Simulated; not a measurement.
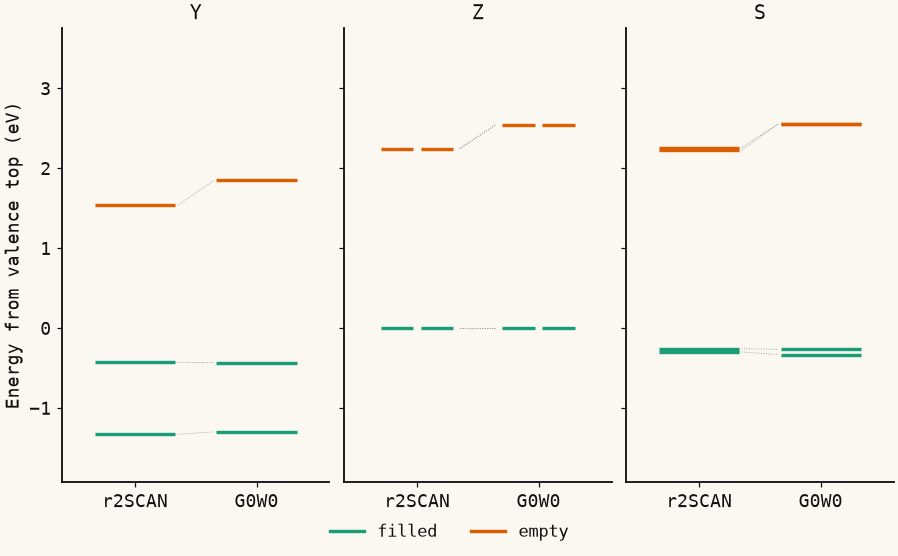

Levels at Y, Z and S in r2SCAN and in G0W0, each set counted from its own valence top. In reduced coordinates of the cell that was run, Y is (−0.5, 0.5, 0), Z is (0, 0, 0.5) and S is (0, 0.5, 0).

System: PbS, space group Cmcm, 4 atoms in the primitive cell, relaxed with r2SCAN+rVV10; a = 6.22 Å, b = 6.22 Å, c = 4.26 Å, α = 90.00°, β = 90.00°, γ = 141.25°. Starting point: r2SCAN, norm-conserving set, no spin polarisation, no spin-orbit coupling, 4×4×4 k mesh, 850 eV cutoff, fixed occupations. Many-body step: G0W0 with empty bands 764, screening cutoff 220 eV and frequency treatment contour deformation.

Question: By how much does the gap open?

Answer: Over the k points that were corrected, the smallest gap goes from 1.53 eV in r2SCAN (Z to Y) to 1.84 eV in G0W0 (Z to Y), a change of +0.31 eV (+21 %).

Question: Is the correction a rigid shift of the empty levels?

Answer: Counted from the valence top, the lowest empty level moves by +0.31 eV at Y, +0.30 eV at Z and +0.33 eV at S; over the 14 points that were corrected the shifts run from +0.27 to +0.40 eV: a spread of 0.13 eV on a mean of 0.33 eV, so one scissor shift describes this level only roughly. Only two empty levels a point were corrected, so a higher one could drop under them.

Question: What are the quasiparticle weights at the band edges?

Answer: The quasiparticle weight (renormalisation factor) lies between 0.74 and 0.80 for the top filled and first empty levels.

| k point | r2SCAN direct gap (eV) | G0W0 direct gap (eV) |
| --- | --- | --- |
| Y | 1.96 | 2.28 |
| Z | 2.24 | 2.54 |
| S | 2.48 | 2.82 |

The potentials were made for another functional. Spin-orbit coupling is left out, which matters for Pb. The k mesh is thin for GW. The usual form of PbS is rocksalt. Bands, cutoffs and mesh are finite, so these values aren't at the basis limit.

Cost: the run behind this (4 atoms in its input) took 66 s on one NVIDIA H100 GPU, with 4 threads of AMD EPYC 7R13 (Zen 3). The host was shared with other jobs. The program was a development build.
